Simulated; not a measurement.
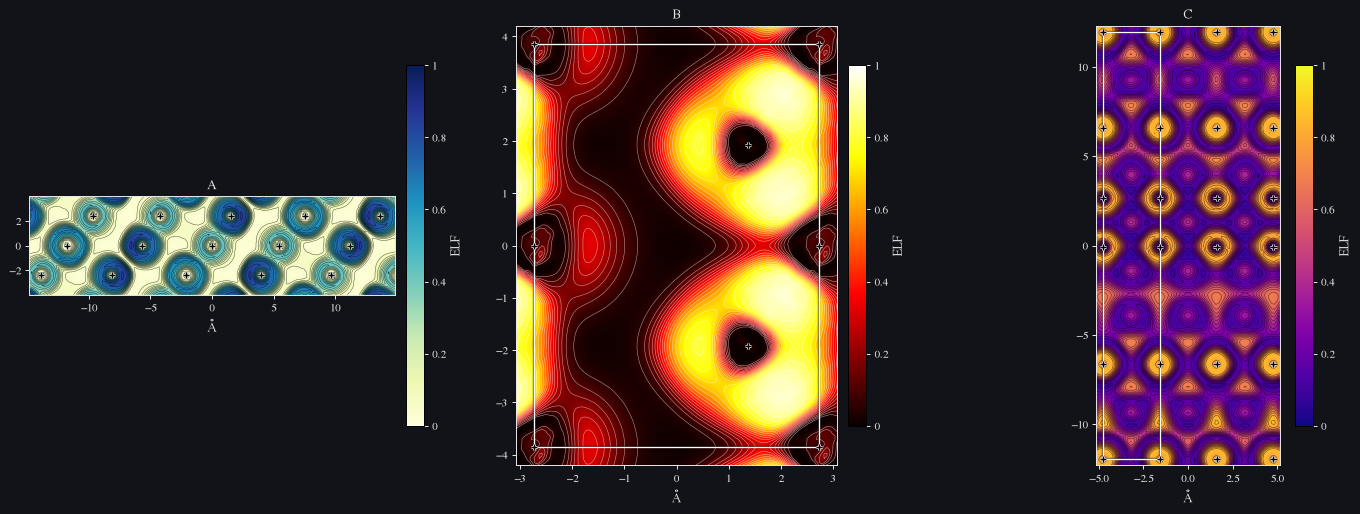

The ELF of 3 systems, each on a plane through atoms (crosses mark nuclei in the plane).

All numbers below come from DFT r2SCAN, scalar-relativistic, plane waves, PAW.

System 1: Bi₂TeSe₂, the (110) plane of the conventional cell. Space group R-3m; started from the Bi2TeSe2 prototype; computed pressure about 3 GPa in this cell.

```
Bi Te Se
1.0
     4.19587    0.00000    0.00000
    -2.09794    3.63373    0.00000
     0.00000    0.00000   28.95854
Bi Te Se
6 3 6
Cartesian
  0.0000 2.4225 2.0983
  0.0000 0.0000 11.7511
  2.0980 1.2112 21.4038
  0.0000 2.4225 7.5547
  0.0000 0.0000 17.2075
  2.0980 1.2112 26.8602
  0.0000 0.0000 0.0000
  2.0980 1.2112 9.6528
  0.0000 2.4225 19.3058
  0.0000 0.0000 6.0515
  2.0980 1.2112 15.7042
  0.0000 2.4225 25.3573
  2.0980 1.2112 3.6013
  0.0000 2.4225 13.2543
  0.0000 0.0000 22.9071
```

System 2: AlP, the (110) plane of the conventional cell. Space group F-43m; started from the AlP prototype.

System 3: Hf₃N₂, the (010) plane of the conventional cell. Space group R3m; a cell that goes back to a database of computed crystals (as listed there, or changed since), not necessarily the ambient phase; started from the Hf3N2 prototype, which need not be the ambient phase.

Match each panel to its system.

Panel A is system 1, Bi₂TeSe₂: the plane holds Bi, Te and Se. Bi–Se (2.85 Å): the ELF is about 0.45 at the midpoint and 0.35 at its lowest between the atoms. Panel B is system 2, AlP: the plane holds Al and P. Al–P (2.36 Å): the ELF peaks at about 0.95 between the atoms: a covalent bond. Panel C is system 3, Hf₃N₂: the plane holds Hf and N. Hf–Hf (3.19 Å): the ELF is about 0.20 at the midpoint; no shared electron pair shows on this line.

Cost: 3 timed runs behind this (r2SCAN single point; inputs of 2 to 5 atoms) took 1.7 to 15 s of wall time each, on 4 to 8 threads of AMD EPYC 9R45 (Zen 5) or Intel Xeon Platinum 8488C (Sapphire Rapids). Launch command of the longest: `dft run input.yaml --threads 8 --pin off --max-ram 15360MiB --backend cpu --events-out ev --progress --plain --runs-dir out`. The hosts were shared, and the program was a development build.
